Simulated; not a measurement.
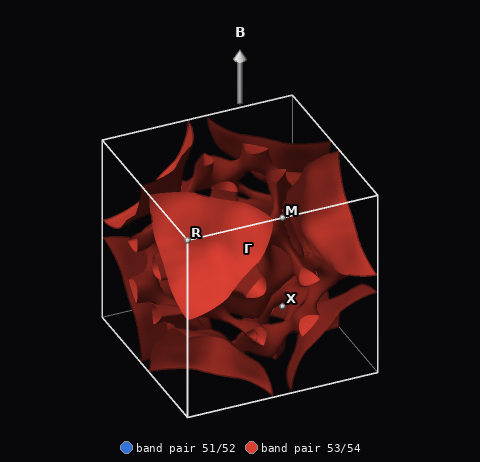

Bands of YPb$_{3}$ (space group Pm-3m, No. 221) with a closed pocket at the Fermi level (other bands may have more); the arrow B points along ⟨100⟩. Each colour is one band. The brighter face of a sheet looks towards empty states. Conventional cell: a = 4.81 Å, b = 4.81 Å, c = 4.81 Å, α = 90.00°, β = 90.00°, γ = 90.00°.

Level of theory: DFT PBE, spin-orbit coupling, plane waves, PAW; levels and slopes on a dense k mesh at the converged density. Non-magnetic. With an inversion centre and no moment every band is doubly degenerate; a pair is shown and named once. k mesh for the levels: 20×20×20. Unrelaxed database geometry.

> Estimate the largest cross-section normal to ⟨100⟩, and the quantum-oscillation frequency for a field along ⟨100⟩, of the pocket of band pair 51/52 at Γ, the pocket of band pair 53/54 at R and the pocket of band pair 53/54 at Γ.

The hole pocket of band pair 51/52 at Γ: about 0.16 Å⁻², so F = ħA/2πe ≈ 1.7 kT; it holds 0.043 holes per cell. The hole pocket of band pair 53/54 at R: about 0.99 Å⁻², so F = ħA/2πe ≈ 10 kT; it holds 0.64 holes per cell. The hole pocket of band pair 53/54 at Γ: about 0.48 Å⁻², so F = ħA/2πe ≈ 5.1 kT; it holds 0.16 holes per cell.

Necks and pockets thinner than about two mesh steps aren't resolved, so separate pockets may in truth be joined.

Run time: the run behind this (4 atoms in its input) needed 14 min (wall time) on one thread of Arm Neoverse V1, with a peak memory of 1.8 GiB. Command: `dft run input.yaml --threads 1 --pin off --max-ram 3072MiB --backend cpu --events-out ev --progress --plain --runs-dir out`. The host was shared with other jobs. The program was a development build.
